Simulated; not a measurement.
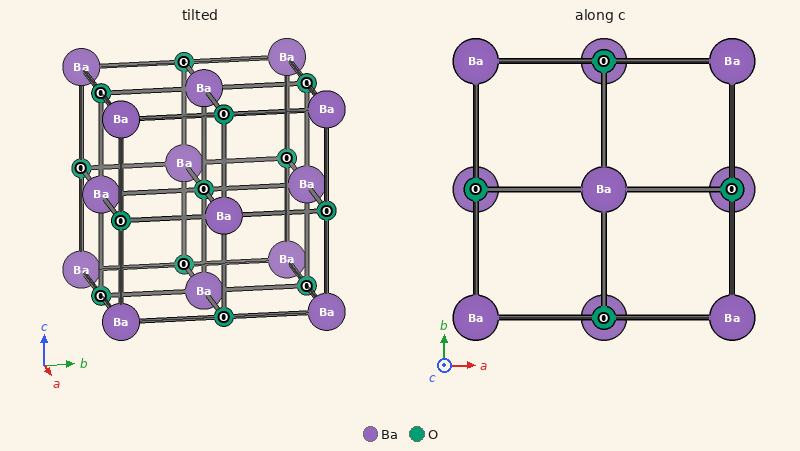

Ball-and-stick representation of a periodic structure, projected slightly off an axis and along the c axis. Lines trace the edges of the conventional unit cell.

BaO, rock salt (NaCl type), space group Fm-3m (No. 225), a = 5.544 Å, b = 5.544 Å, c = 5.544 Å, α = 90.00°, β = 90.00°, γ = 90.00°. It goes back to a structure listed in the Materials Project. Earlier steps of the study may have refined or changed the cell and positions. It was the input of a calculation with the program.

This one geometry was computed with an electronic-structure code (DFT, plane waves, PAW) at six levels of theory: PBE with spin-orbit coupling, Hartree-Fock, HSE06, LDA, PBE0 and r2SCAN0. It was relaxed beforehand with r2SCAN.

> Which level gives the highest pressure at this volume, and what does that say about its equilibrium volume?

Highest: Hartree-Fock (4.0 GPa), which points to the largest equilibrium volume. Lowest, with the smallest volume: LDA (-4.5 GPa). Levels within 0.5 GPa of each other can't be told apart.

> How does the band gap change with the level of theory?

LDA: a gap of 1.91 eV, direct; PBE with spin-orbit coupling: a gap of 2.01 eV, direct; HSE06: a gap of 3.32 eV, direct; PBE0: a gap of 4.05 eV, direct; r2SCAN0: a gap of 4.27 eV, direct; Hartree-Fock: a gap of 10.67 eV, direct.

> Collect the results in a table.

| level | cutoff (eV) | k-mesh of the run's cell | gap (eV) | pressure (GPa) |
| --- | --- | --- | --- | --- |
| PBE with spin-orbit coupling | 420 | 8×8×8 | 2.01 | 1.1 |
| Hartree-Fock | 420 | 6×6×6 | 10.67 | 4.0 |
| HSE06 | 420 | 6×6×6 | 3.32 | -0.5 |
| LDA | 420 | 8×8×8 | 1.91 | -4.5 |
| PBE0 | 420 | 6×6×6 | 4.05 | -0.5 |
| r2SCAN0 | 500 | 6×6×6 | 4.27 | -1.0 |

Gaps are taken on the k-mesh, the band path or extra points of each run.

Run times: 6 timed runs behind this (inputs of 2 atoms) needed 0.65 s to 2.1 min of wall time each (median 87 s), on 2 threads of AMD EPYC 7R13 (Zen 3), plus one NVIDIA H100 GPU for 5 of the runs. Among them: LDA single point, 0.65 s on 2 threads; r2SCAN0 single point, 84 s on one NVIDIA H100 GPU, with 2 threads; PBE0 single point, 91 s on one NVIDIA H100 GPU, with 2 threads; HSE06 single point, 99 s on one NVIDIA H100 GPU, with 2 threads. The times give a sense of scale, and aren't a controlled comparison. The hosts were shared with other jobs. The program was a development build.
